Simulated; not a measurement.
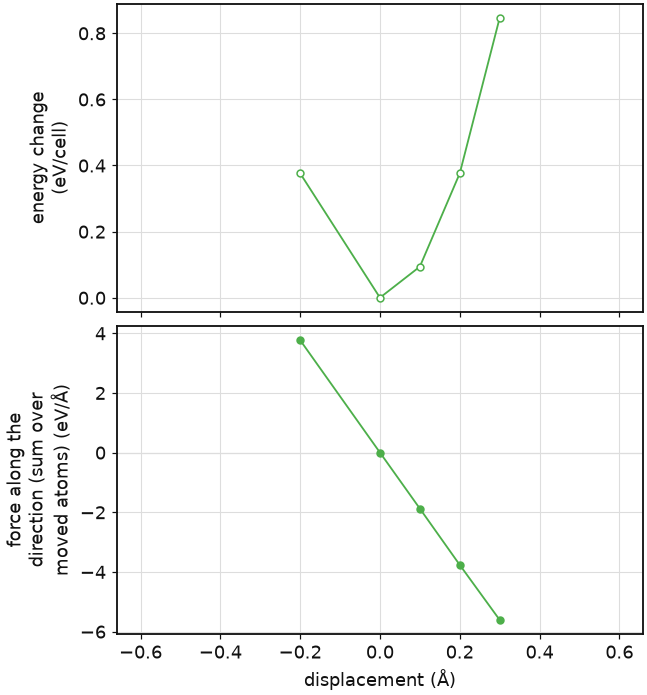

The figure shows the energy change and force along the direction (sum over moved atoms) against displacement for W, space group Pm-3n (No. 223).

The given structure:
```xyz
8
Lattice="5.0320 0.0000 0.0000 0.0000 5.0320 0.0000 0.0000 0.0000 5.0320" Properties=species:S:1:pos:R:3 pbc="T T T"
W     0.0000    0.0000    0.0000
W     2.5160    2.5160    2.5160
W     0.0000    2.5160    1.2580
W     0.0000    2.5160    3.7740
W     1.2580    0.0000    2.5160
W     3.7740    0.0000    2.5160
W     2.5160    3.7740    0.0000
W     2.5160    1.2580    0.0000
```

Computed with an electronic-structure code: one atom of a crystal moved along a line, all else fixed, by plane-wave density functional theory with PAW datasets, free energies less that of the undisturbed cell; scalar-relativistic. Level: PBEsol, no spin polarisation.

```tsv
setting	value
wave cutoff	420 eV
k mesh	8×8×8
occupations	Gaussian
smearing width	0.15 eV
k shift	(0, 0, 0) (mesh steps)
start	relaxed
moved atom	1
direction	(0, 0, 1) (Cartesian unit vector)
```

The points at displacement −0.4, 0.2 and 0.6 follow from computed ones by symmetry.

The points at displacement −0.6 Å, −0.4 Å, 0.4 Å, 0.5 Å and 0.6 Å are left out of the plot. What values does the calculation give there?

| displacement (Å) | energy change (eV/cell) | force along the direction (sum over moved atoms) (eV/Å) |
| --- | --- | --- |
| −0.6 | 3.38 | 12.0 |
| −0.4 | 1.49 | 7.3 |
| 0.4 | 1.49 | −7.3 |
| 0.5 | 2.32 | −9.4 |
| 0.6 | 3.38 | −12.0 |

Time and hardware: 7 of the runs behind this (PBEsol single point; inputs of 8 atoms) took 14 to 99 s of wall time each (median 69 s), on 2 threads of Intel Xeon at 2.5 GHz (Skylake/Cascade Lake). Launch command: `dft run input.yaml --threads 2 --pin off --max-ram 5120MiB --backend cpu --events-out ev --progress --plain --runs-dir out`. The hosts were shared, so the times are rough. The program was a development build.
